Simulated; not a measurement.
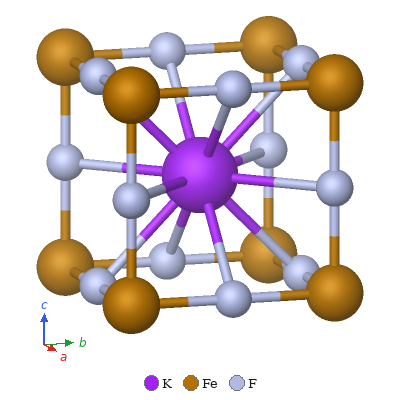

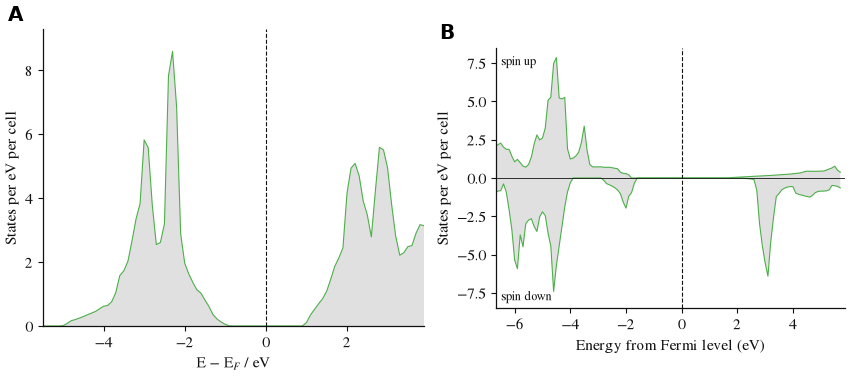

The first picture shows a structure, the second two computed total densities of states of different materials (energies from the Fermi level, put mid-gap where there is a gap). The structure was calculated with DFT PBE+U, scalar-relativistic, plane waves, PAW, Ueff = 5.3 eV on Fe d, spin-polarised.

**Which plot belongs to the structure shown?**

B. The structure is KFeF₃, space group Pm-3m (No. 221), 5 atoms in the cell, and the calculation gives a gap of 3.4 eV. The other plot: A is BaH₂, space group P6_3/mmc (No. 194), 6 atoms in the cell (PBE, gap 1.8 eV).

Run times: of two timed runs behind this (inputs of 5 to 6 atoms), the shorter needed 20 s of wall time and the longer 8.1 min, on 1 to 2 threads of Arm Neoverse V2. The hosts were shared, and the program was a development build.
